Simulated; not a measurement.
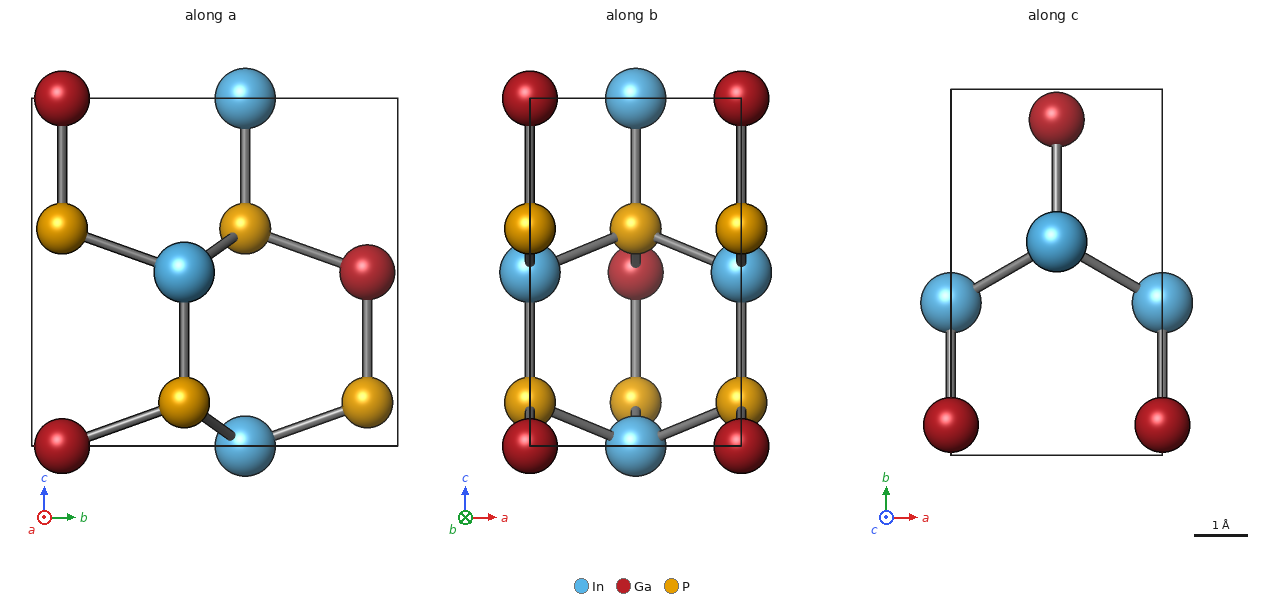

The structure above is drawn in ball-and-stick style and viewed along the a axis, along the b axis and along the c axis. Atoms at the boundary of the conventional unit cell (the box) are drawn once for each face, edge or corner they touch.

The cell is given by a = 4.04 Å, b = 7.01 Å, c = 6.65 Å, α = 90.00°, β = 90.00°, γ = 90.00°.

Contacts drawn as bonds: Ga–P up to 2.98 Å, In–P up to 3.12 Å (cut-off distances).

### Find the formula by counting the atoms in the cell.

InGaP$_{2}$. The cell holds 2 In, 2 Ga, 4 P, counting shared atoms by their share.

### What space-group symmetry does the structure have?

Pmn2_1 (No. 31), with In on 2a, Ga on 2a, P on 2a and P on 2a.

### Describe the connectivity.

The bonds build a three-dimensional framework.

It goes back to a structure listed in the Materials Project, with elements exchanged, so it need not be a known form of the compound. Earlier steps of the study may have refined or changed the cell and positions. It was set up as input for a calculation with the program.

Time and hardware: the PBE cell relaxation behind this (8 atoms in its input) was stopped at its time limit after 2.4 min of wall time on one thread of Arm Neoverse V2, with a peak memory of 0.8 GiB. The host was shared, so the time is rough. The program was a development build.
